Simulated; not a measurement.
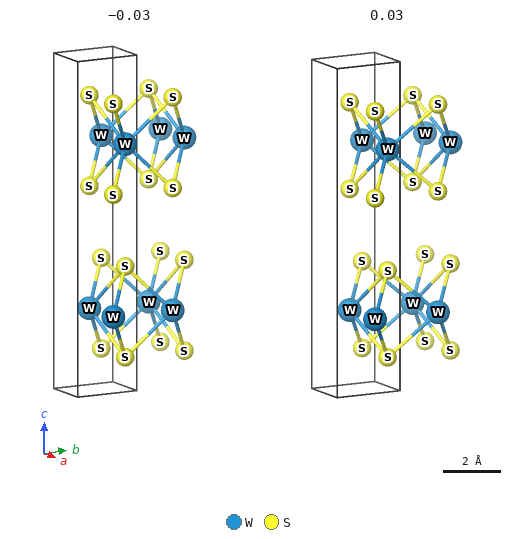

A crystal of WS$_{2}$ (set up in P-3m1), under biaxial strain in the a–b plane (c and atoms relaxed), with energies (extrapolated to zero smearing) counted from the relaxed crystal, which is the row at zero. The picture shows the first and the last member. Style: ball-and-stick. Shown: the cell of the calculation, repeated 2 × 2 × 1 with one cell outlined, slightly off an axis.

Computed with an electronic-structure code: DFT PBEsol+D3(BJ), scalar-relativistic, plane waves, PAW. Settings: plane-wave cutoff 420 eV; k-point mesh 12 × 12 × 4; occupations gaussian; smearing width 0.02 eV; no spin polarisation; force threshold 0.008 eV/Å.

```
strain  energy (meV/atom)  a (Å)   c (Å)
 −0.03              32.46  3.021  11.893
 −0.02              14.13  3.052  11.851
 −0.01               3.47  3.083  11.813
   0.0               0.00  3.115  11.777
  0.01                  ?      ?       ?
  0.02              12.89  3.177  11.698
  0.03              28.48  3.208  11.662
```

Q: Estimate the missing row from the others, and compare with the calculation.

A: A parabola through three neighbouring rows (0.0, 0.02, 0.03) gives, with Lagrange weights, (0.3333)(0.00) + (1.0000)(12.89) + (−0.3333)(28.48) = 3.40 meV/atom. The calculation gives 3.27 meV/atom (a = 3.146 Å, c = 11.735 Å). The estimate is 0.13 meV/atom too high. From the first member to the last: W–W 3.021 → 3.208 Å, S–W 2.373 → 2.408 Å.

The whole series:

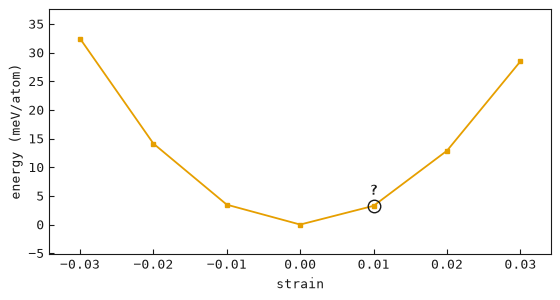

Whether another phase lies lower wasn't checked.

Wall-clock times with 6 atoms in the input, where recorded: PBEsol+D3(BJ) single point, 12 s on one thread of Arm Neoverse V1; PBEsol+D3(BJ) cell relaxation (6 runs), 30 to 47 s each on one thread of Intel Xeon Platinum 8488C (Sapphire Rapids). Launch command: `dft run input.yaml --threads 1 --pin off --max-ram 2560MiB --backend cpu --events-out ev --progress --plain --runs-dir out`. This isn't a like-for-like benchmark. The hosts were shared, and the program was a development build.
